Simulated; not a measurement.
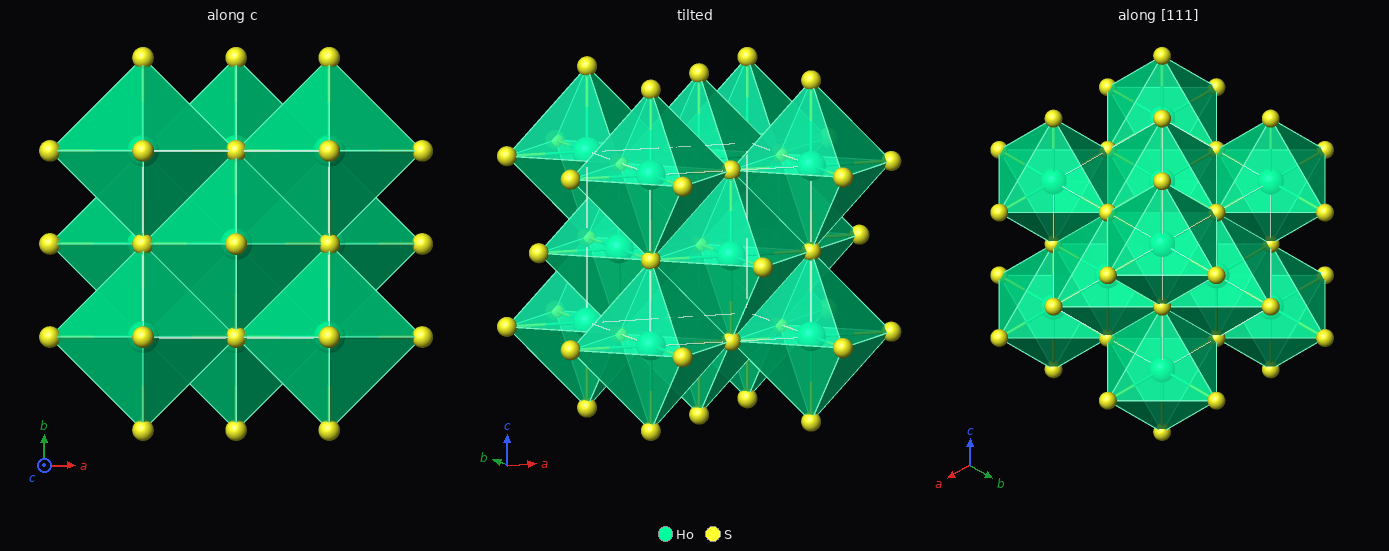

View along the c axis, slightly off an axis and along [111], drawn as a polyhedral model. The wireframe shows the conventional unit cell. Some neighbours outside the box are added.

Bond cut-offs: Ho–S up to 3.44 Å (cut-off distances).

The composition is HoS.

### To which structure type does it belong?

Rock salt (NaCl type).

### Describe the environment of the S atoms.

Six Ho in an octahedral arrangement.

### Which atoms are bonded to Ho?

Six S in an octahedral arrangement.

### Is the bonded network molecular, chain-like, layered or three-dimensional?

The bonds build a three-dimensional framework.

### Describe the polyhedral units and how they are joined.

The polyhedra are HoS6 octahedra; they share corners and edges.

Its origin is a structure as deposited in the Crystallography Open Database. Earlier steps of the study may have refined or changed the cell and positions. It was run through an electronic-structure code as a DFT input.

At this level of theory the cell isn't at rest (compressed, at 5 GPa), so its distances can differ from those at equilibrium, the more so the softer the solid.

Time and hardware: the run behind this (2 atoms in its input) took 5.1 s of wall time on 2 threads of Arm Neoverse V1, with a peak memory of 0.29 GiB. Command: `dft run input.yaml --threads 2 --pin off --max-ram 5120MiB --backend cpu --events-out ev --progress --plain --runs-dir out`. The host was shared, so the time is rough. The program was a development build.
